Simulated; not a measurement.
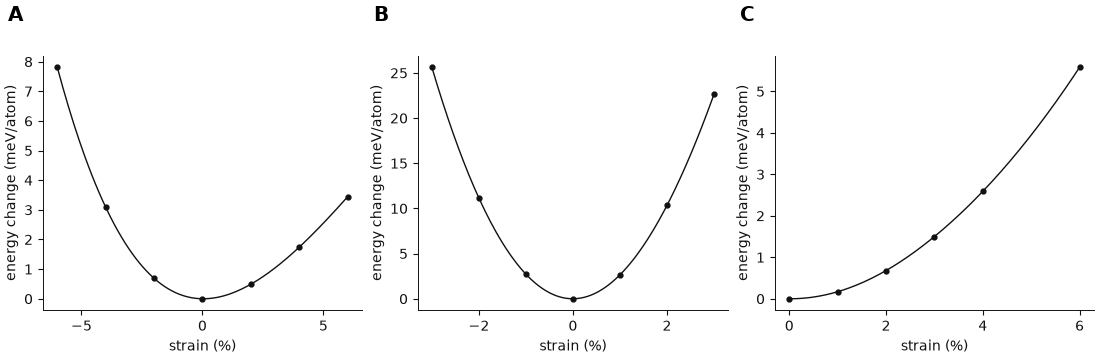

Each panel shows the energy change against strain for one of these solids: Ag, P6_3/mmc (No. 194), 16.7 Å³/atom, strain kind shear ca; SiGe, P6_3mc (No. 186), 21.2 Å³/atom, strain kind biaxial ab; SnSe₂, P-3m1 (No. 164), 25.9 Å³/atom, strain kind clamped c.

Computed with an electronic-structure code: energy, stress and cell of a relaxed crystal along a series of strains, atoms and what the cell freedom names relaxed within the symmetry; stress is positive in compression; plane waves with PAW datasets, Γ-centred k mesh; energies extrapolated to zero smearing. Level: PBEsol, no spin polarisation.

Which panel belongs to which solid?

Answer. A is SnSe₂ (energy change from 0.00 meV/atom to 7.81 meV/atom); B is SiGe (energy change from 0.00 meV/atom to 25.62 meV/atom); C is Ag (energy change from 0.00 meV/atom to 5.58 meV/atom).

For Ag, limits of the calculation: given cell holds a small stress on this mesh.

For SiGe, limits of the calculation: a crossing between the sampled k points may be missed; the gap is small or closes, and spin-orbit coupling could change it; narrow smearing for a metal.

For SnSe₂, limits of the calculation: a crossing between the sampled k points may be missed.

Wall times: PBEsol single point (3 runs, 3 to 4 atoms), 4.5 to 19 s each; PBEsol relaxation (11 runs, 3 to 4 atoms), 19 s to 2.8 min each; PBEsol cell relaxation (6 runs, 4 atoms), 47 to 71 s each. They ran on one thread of various AMD EPYC, Arm Neoverse and Intel Xeon processors. Each time covers all that its run computed. The hosts were shared, and the program was a development build.
